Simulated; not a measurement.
The input:

```
crystal:
  lattice:
    - [-2.1483918021, 6.3225790112, 2.9585205689]
    - [2.1483918021, -6.3225790112, 2.9585205689]
    - [2.1483918021, 6.3225790112, -2.9585205689]
  atoms:
    - { symbol: Cu, position: [0.90453863, 0.73670748, 0.16783115] }
    - { symbol: Cu, position: [0.56887633, 0.73670748, 0.83216885] }
    - { symbol: Ge, position: [0.26214694, 0.76214694, 0.5] }
    - { symbol: Te, position: [0.33235438, 0.00506262, 0.32729176] }
    - { symbol: Te, position: [0.67777086, 0.00506262, 0.67270824] }
    - { symbol: Te, position: [0.98131287, 0.98131287, 0.0] }
basis:
  ecutwfc: 420
  ecutrho_ratio: 4
kpoints:
  mp_grid: { grid: [8, 8, 8] }
  band_path:
    path:
      - [[0.0, 0.0, 0.0], [0.5, -0.5, 0.5], [0.27886546, -0.27886546, 0.72113454]]
      - [[-0.27886546, 0.27886546, 0.27886546], [0.0, 0.0, 0.0], [0.30473948, 0.30473948, -0.30473948]]
      - [[0.69526052, -0.30473948, 0.30473948], [0.5, -0.5, 0.5]]
      - [[0.0, 0.0, 0.0], [0.0, 0.5, 0.0], [0.25, 0.25, 0.25], [0.5, 0.0, 0.0], [0.0, 0.0, 0.0], [0.0, 0.0, 0.5], [0.25, 0.25, 0.25]]
    npoints: 10
hamiltonian:
  xc: pbe
scf:
  occupations: { method: gaussian, width: 0.05 }
output:
  forces: true
  stress: true
  eigenvalues: true
  populations: true
  eigenstates:
    nscf_kmesh: { grid: [10, 10, 10] }
    de_dk: true
    e_range: [-2.5, 2.5]
  write_density: true
  write_potential: true
  elf: true
  volumetric_format: npy
magnetization:
  noncollinear: true
  spin_orbit: true
```

Launched with:
```bash
dft run input.yaml --threads 8 --pin off --max-ram 15360MiB --backend cpu --events-out ev --progress --plain --runs-dir out
```

What does the calculation give for the electronic structure? The path is Γ–X–F0|Σ0–Γ–Λ0|G0–X|Γ–R–W–S–Γ–T–W.

A metal: 4 spinor bands cross the Fermi level along this path (the two partners of a degenerate pair count as two). The last band that the electron count would fill rises to 0.25 eV above the Fermi level at Γ, leaving holes there, and the next band dips to 0.24 eV below it at Λ0, holding electrons: an overlap of 0.48 eV. At X the nearest levels lie 0.09 eV below and 0.07 eV above the Fermi level.

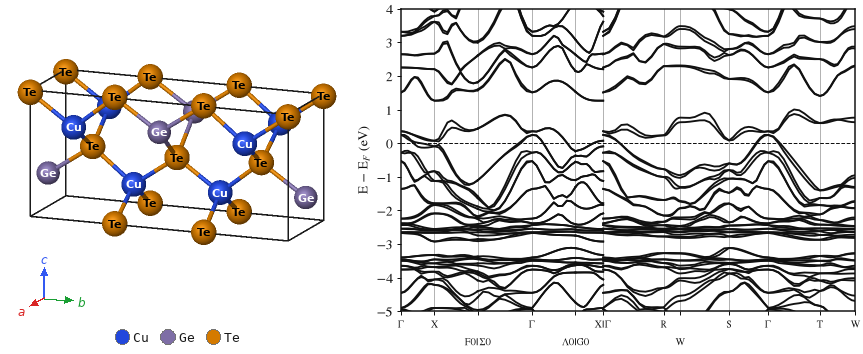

Band structure, beside the structure. Energies are counted from the Fermi level.

Run time: the PBE single point with spin-orbit coupling behind this (6 atoms in its input) took 8.5 min of wall time on 8 threads of Arm Neoverse V1, with a peak memory of 5.5 GiB. The host was shared, and the program was a development build.
